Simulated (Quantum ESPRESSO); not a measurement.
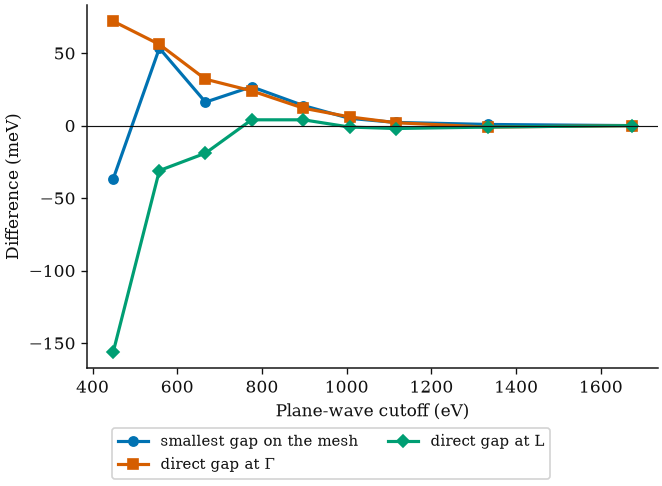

Gaps of rocksalt AgCl, space group Fm-3m (No. 225), 2 atoms in the primitive cell (cubic a = 5.470 Å) as the plane-wave cutoff is raised, all else fixed. The plot shows differences from the last run. Method: r2SCAN, PseudoDojo 0.5 SR PBE stringent, no spin polarisation, no spin-orbit coupling, 8×8×8 k mesh, cold smearing of 0.05 eV (Quantum ESPRESSO 7.5).

Which plane-wave cutoff is enough for 10 meV?

Answer. The smallest gap on the mesh starts −37 meV from the last run and stays within 10 meV of it from 1007 eV on. The direct gap at Γ starts +72 meV from the last run and stays within 10 meV of it from 1007 eV on. The direct gap at L starts −156 meV from the last run and stays within 10 meV of it from 775.5 eV on. The approach isn't monotonic.

```
plane-wave cutoff  smallest gap on the mesh (eV)  direct gap at Γ (eV)  direct gap at L (eV)
           449 eV                          1.549                 4.220                 4.396
         557.8 eV                          1.639                 4.204                 4.521
         666.7 eV                          1.602                 4.180                 4.533
         775.5 eV                          1.613                 4.172                 4.556
           898 eV                          1.600                 4.160                 4.556
          1007 eV                          1.591                 4.154                 4.551
          1116 eV                          1.588                 4.150                 4.550
          1333 eV                          1.587                 4.147                 4.551
          1674 eV                          1.586                 4.148                 4.552
```

A meta-GGA on potentials with a model core is unreliable. The potentials were made for another functional. LDA, GGA and most meta-GGA functionals understate gaps.

Time and hardware: 9 timed runs behind this (r2SCAN single point; inputs of 2 atoms) took 24 s to 3.6 min of wall time each (median 59 s), on one thread of Arm Neoverse V2. Launch command: `OMP_NUM_THREADS=1 pw.x -in pw.in > pw.out`. The hosts were shared, so the times are rough.
